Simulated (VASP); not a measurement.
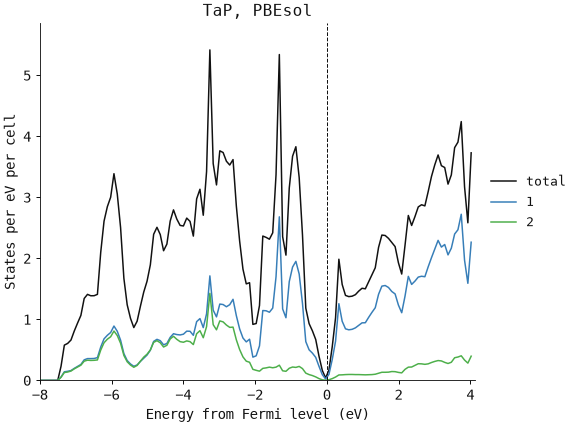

Density of states. Energies are counted from the Fermi level. The partial curves are projected inside the PAW spheres; the rest of the total lies in parts that aren't drawn and between the spheres.

Structure: TaP, space group I4_1md (No. 109), 4 atoms in the primitive cell; a = 3.312 Å, c = 11.279 Å (tetragonal axes).

Level of theory: PBEsol, VASP PAW PBE potentials, release 64 (Ta_pv, P), no spin polarisation, no spin-orbit coupling, 18×18×18 k mesh in the self-consistent step, 520 eV cutoff, Gaussian smearing of 0.1 eV; code VASP 6.6.1.

**The numbered curves are projections. Which is which? The candidates: P, Ta.**

1 is Ta; 2 is P.

**Metal or insulator, and how many states lie at the Fermi level?**

It is a metal. The density of states is about 0.14 per eV and cell at the Fermi level (mean within 0.1 eV) and changes fast nearby: within 0.3 eV it runs from 0.041 to 1.6 per eV and cell.

The density of states was taken on a 27×27×27 mesh with the tetrahedron method. The PAW data sets were made with another functional. Spin-orbit coupling is left out, which matters for Ta. The cell was derived from a database entry in an earlier step, so it needn't be the measured one.

The VASP run behind this (4 atoms in its input) took 38 min (wall time) on one MPI rank of Intel Xeon 6975P-C (Granite Rapids). Launch command: `mpirun -np 1 vasp_std > vasp.out`. The host was shared with other jobs.
